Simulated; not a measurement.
This input was run:

```
crystal:
  lattice:
    - [3.9471630744, 0.0, 0.0]
    - [0.0, 6.5121350313, 0.0]
    - [0.0, 0.0, 26.3944783176]
  atoms:
    - { symbol: Ga, position: [0.0, 0.9999010744, 0.2841503405] }
    - { symbol: As, position: [0.0, 0.6260989256, 0.2841503405] }
    - { symbol: Ga, position: [0.5, 0.4999010744, 0.3273202724] }
    - { symbol: As, position: [0.5, 0.1260989256, 0.3273202724] }
    - { symbol: Ga, position: [0.5, 0.9999010744, 0.4136601362] }
    - { symbol: As, position: [0.5, 0.6260989256, 0.4136601362] }
    - { symbol: Ga, position: [0.0, 0.4999010744, 0.4568300681] }
    - { symbol: As, position: [0.0, 0.1260989256, 0.4568300681] }
    - { symbol: Ga, position: [0.0, 0.9999010744, 0.5431699319] }
    - { symbol: As, position: [0.0, 0.6260989256, 0.5431699319] }
    - { symbol: Ga, position: [0.5, 0.4999010744, 0.5863398638] }
    - { symbol: As, position: [0.5, 0.1260989256, 0.5863398638] }
    - { symbol: Ga, position: [0.5, 0.9999010744, 0.6726797276] }
    - { symbol: As, position: [0.5, 0.6260989256, 0.6726797276] }
    - { symbol: Ga, position: [0.0, 0.4999010744, 0.7158496595] }
    - { symbol: As, position: [0.0, 0.1260989256, 0.7158496595] }
basis:
  ecutwfc: 420
kpoints:
  mp_grid: { grid: [9, 6, 1] }
hamiltonian:
  xc: lda
scf:
  occupations: { method: gaussian, width: 0.05 }
output:
  forces: true
  eigenvalues: true
  write_density: true
  write_potential: true
  elf: true
  volumetric_format: npy
relax:
  adjacent_minimum: "off"
  f_tol: 0.02
  max_steps: 60
efield:
  axis: 3
  dipole_correction: true
  ramp_width: 0.04
```

Command:
```bash
dft run input.yaml --threads 4 --pin off --max-ram 8192MiB --backend cpu --events-out ev --progress --plain --runs-dir out
```

What does the potential across the slab give for the band edges against vacuum?

From the vacuum level at the right face the ionisation potential is 5.02 eV and the electron affinity 4.18 eV; the left face gives the same. The slab's gap, their difference before rounding, is 0.84 eV. The two vacuum levels agree, so the slab has no net dipole along its normal. The outermost atoms are 11.9 Å apart, which leaves 14.5 Å of vacuum in a cell 26.4 Å high.

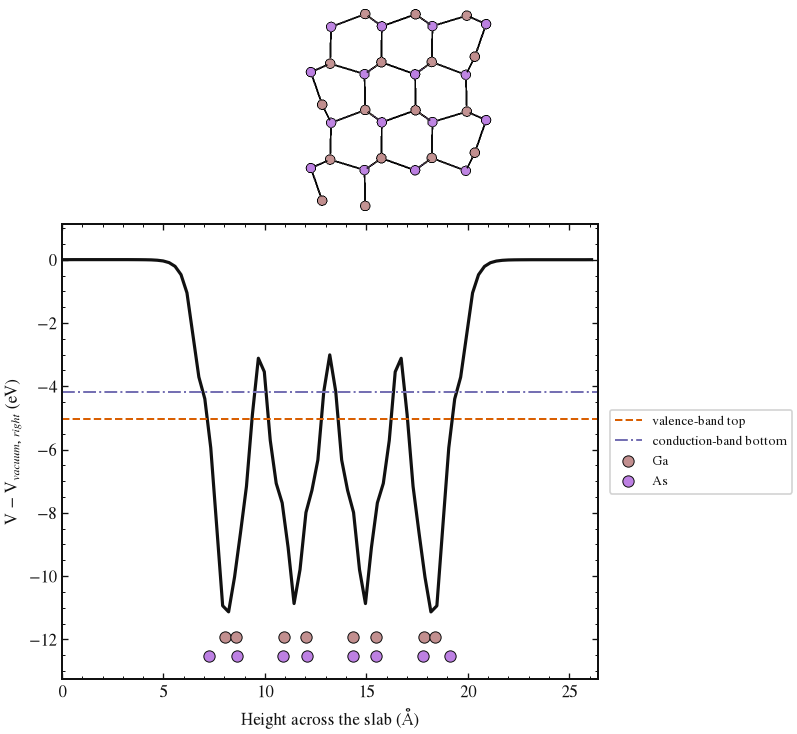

Plane-averaged electrostatic potential energy of an electron across the slab; circles at the bottom mark the heights of the atoms (positions after relaxation). The structure is drawn too.

Timing: the LDA relaxation behind this (16 atoms in its input) needed 7.6 min of wall time on 4 threads of Intel Xeon Platinum 8259CL (Skylake/Cascade Lake), with a peak memory of 2.8 GiB. The host was shared with other jobs. The program was a development build.
